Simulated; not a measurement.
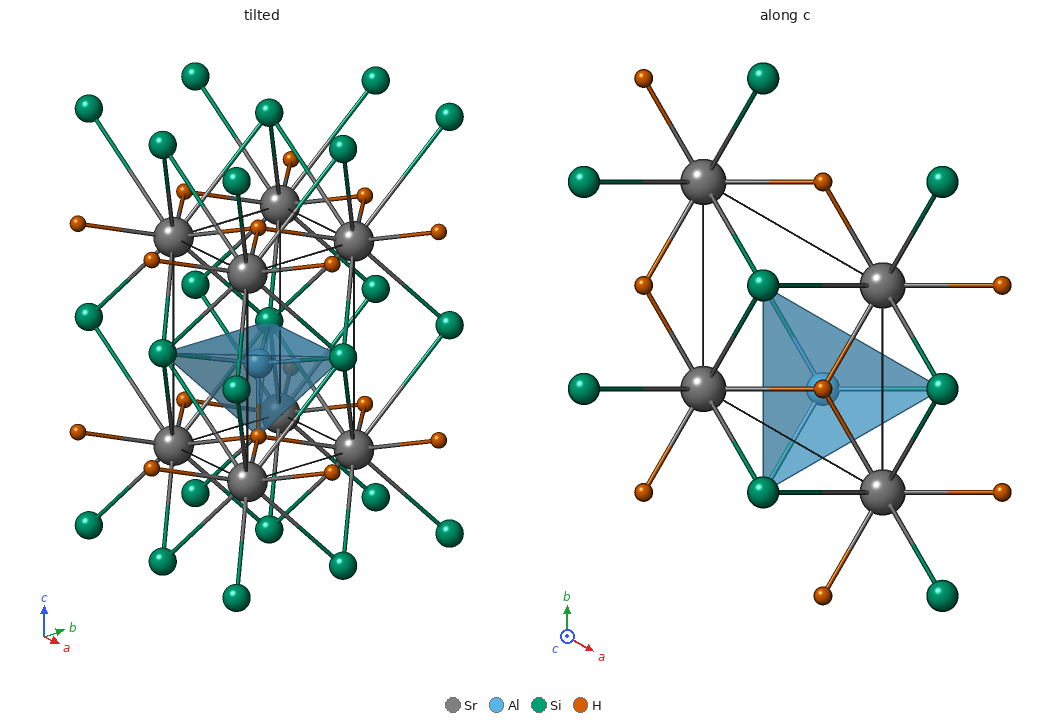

This polyhedral model is shown slightly off an axis and along the c axis. Lines trace the edges of the conventional unit cell. Some neighbours outside the box are added.

SrAlSiH, space group P3m1 (No. 156), a = 4.219 Å, b = 4.219 Å, c = 4.967 Å, α = 90.00°, β = 90.00°, γ = 120.00°. It goes back to a structure listed in the Materials Project. Earlier steps of the study may have refined or changed the cell and positions. The program was used for an electronic-structure calculation on it.

This one geometry was computed with an electronic-structure code (DFT, plane waves, PAW) at six levels of theory: dielectric-dependent PBE0 (fraction 1/eps_inf of PBE), HSE06, PBE, r2SCAN, PBE0 and PBE with spin-orbit coupling. It was relaxed beforehand with r2SCAN.

How does the band gap change with the level of theory?

Answer. PBE with spin-orbit coupling: a gap of 0.66 eV, indirect; PBE: a gap of 0.67 eV, indirect; r2SCAN: a gap of 0.89 eV, indirect; dielectric-dependent PBE0 (fraction 1/eps_inf of PBE): a gap of 0.98 eV, indirect; HSE06: a gap of 1.13 eV, indirect; PBE0: a gap of 1.75 eV, indirect.

Collect the results in a table.

Answer.
| level | cutoff (eV) | k-mesh of the run's cell | gap (eV) | pressure (GPa) |
| --- | --- | --- | --- | --- |
| dielectric-dependent PBE0 (fraction 1/eps_inf of PBE) | 420 | 6×6×4 | 0.98 | 0.1 |
| HSE06 | 420 | 6×6×4 | 1.13 | -0.2 |
| PBE | 420 | 12×12×6 | 0.67 | 0.4 |
| r2SCAN | 500 | 12×12×6 | 0.89 | 0.0 |
| PBE0 | 420 | 6×6×4 | 1.75 | -0.4 |
| PBE with spin-orbit coupling | 420 | 12×12×6 | 0.66 | 0.4 |

Gaps are taken on the k-mesh, the band path or extra points of each run.

Time and hardware: 6 timed runs behind this (inputs of 4 atoms) took 9.8 s to 2.7 min of wall time each (median 60 s), on 2 threads of Arm Neoverse V1. Among them: PBE band structure, 9.8 s; r2SCAN single point, 19 s; PBE0 single point, 84 s; HSE06 single point, 84 s. Launch command: `dft run input.yaml --threads 2 --pin off --max-ram 2211MiB --backend cpu --events-out ev --progress --plain --runs-dir out`. The times give a sense of scale, and aren't a controlled comparison. The hosts were shared, and the program was a development build.
